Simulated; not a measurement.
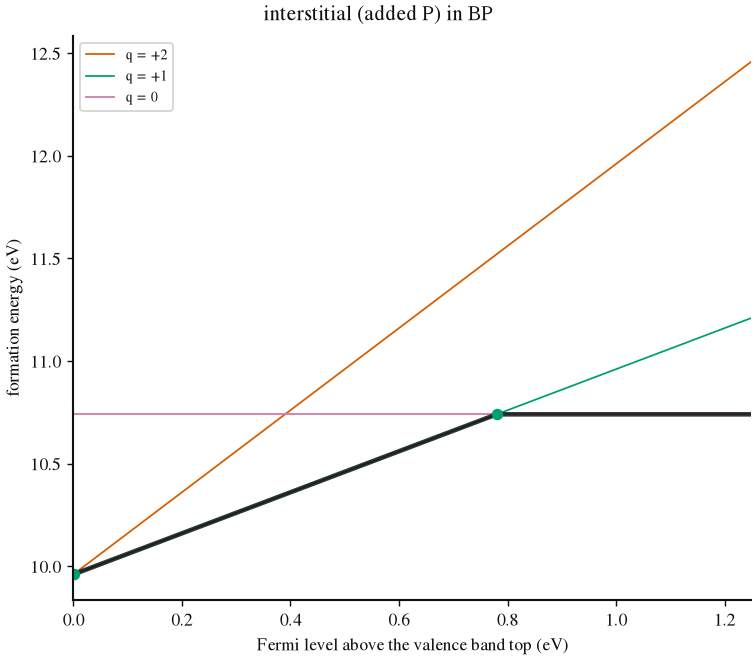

The figure shows the formation energy of each charge state against the Fermi level for interstitial (added P) in BP. The thick line follows the lowest charge state; the axis spans the host's computed gap.

The given structure:
```yaml
crystal:
  lattice:
    - [0.00000, 2.27410, 2.27410]
    - [2.27410, 0.00000, 2.27410]
    - [2.27410, 2.27410, 0.00000]
  atoms:
    - { symbol: B, position: [0.00000, 0.00000, 0.00000] }
    - { symbol: P, position: [0.25000, 0.25000, 0.25000] }
```

Computed with an electronic-structure code: charge states of a point defect in a periodic supercell, each relaxed, energies over the elements' standard states with the Fermi level at the host's valence band top, point-charge and potential alignment terms added, no band filling term, levels over that top; plane waves with PAW datasets; energies extrapolated to zero smearing. Level: PBE, allowed.

- host atoms in supercell: 16
- wave cutoff: 420 eV
- k mesh: 4×4×4
- occupations: Gaussian
- smearing width: 0.01 eV
- k shift: (0, 0, 0) (mesh steps)
- start displacement: 0 Å
- defect kind: interstitial
- removed element: none
- added element: P
- defect place: (0.5, 0.5, 0.5) (fraction of the host cell vector)
- host gap: 1.249 eV
- static dielectric xx yy zz: (9.26, 9.26, 9.26)

Where do the charge transition levels lie?

Answer. The stable charge changes at 0.00 eV (+2/+1) and 0.78 eV (+1/0) above the valence band top.

Which charge is stable in p-type, intrinsic and n-type conditions?

Answer. Of the charges run, the lowest is +2 at the valence band top, +1 at mid-gap and 0 at the conduction band bottom, 1.25 eV higher.

Keep in mind: bands overlap; charged cell in a neutralising background; coarse k mesh; fractional moment from partly filled bands; narrow smearing for a metal; potential alignment in doubt; small supercell; starting moments lost; symmetry that the supercell leaves at the site kept.

Wall time of the runs: PBE single point (16 atoms), 0.98 s; PBE relaxation (3 runs, 17 atoms), 3.8 to 13 s each. They ran on 4 threads of Intel Xeon 6975P-C (Granite Rapids). Launch command: `dft run input.yaml --threads 4 --pin off --max-ram 8192MiB --backend cpu --events-out ev --progress --plain --runs-dir out`. Each time covers all that its run computed. The machines were shared, so the times are rough. The program was a development build.
